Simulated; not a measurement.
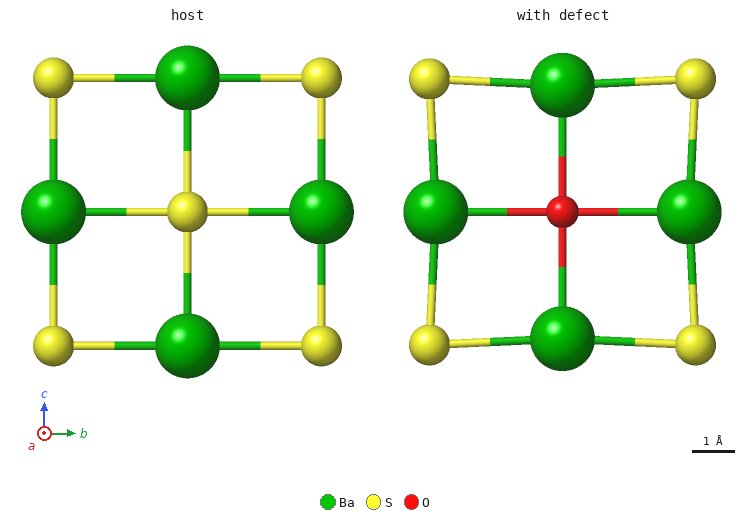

Left: perfect BaS. Right: the same region with one point defect, after relaxing the atoms in a supercell of 32 sites. Style: ball-and-stick. Shown: the atoms within 6.0 Å of one point, in a slice 5.0 Å thick across the line of sight, along the a axis.

These are results of an electronic-structure code, DFT PBE, scalar-relativistic, plane waves, PAW, not measurements. Set-up: plane-wave cutoff 420 eV; k-point mesh 2 × 2 × 2; occupations gaussian; smearing width 0.01 eV; mesh shifted by (0.5, 0.5, 0.5); collinear spin. The cell is small and the k-mesh coarse, so the numbers are rough. A uniform background neutralises the charged cell. The axes drawn are those of the host's conventional cell.

Which defect is it?

Answer. A sulfur atom is replaced by oxygen.

The charge state of the cell is −1.

How does the lattice respond?

Answer. In the host the S atom has 6 Ba at 3.21 Å; the O atom ends with 6 Ba at 3.04 Å. Of the host's atoms, a barium atom moves furthest from its site, by 0.17 Å.

Wall-clock times with 32 atoms in the input, where recorded: PBE single point, 7.5 s on 4 threads of Intel Xeon Platinum 8375C (Ice Lake); PBE relaxation, 62 s on 4 threads of Arm Neoverse V1. This isn't a like-for-like benchmark. The machines were shared, and the program was a development build.
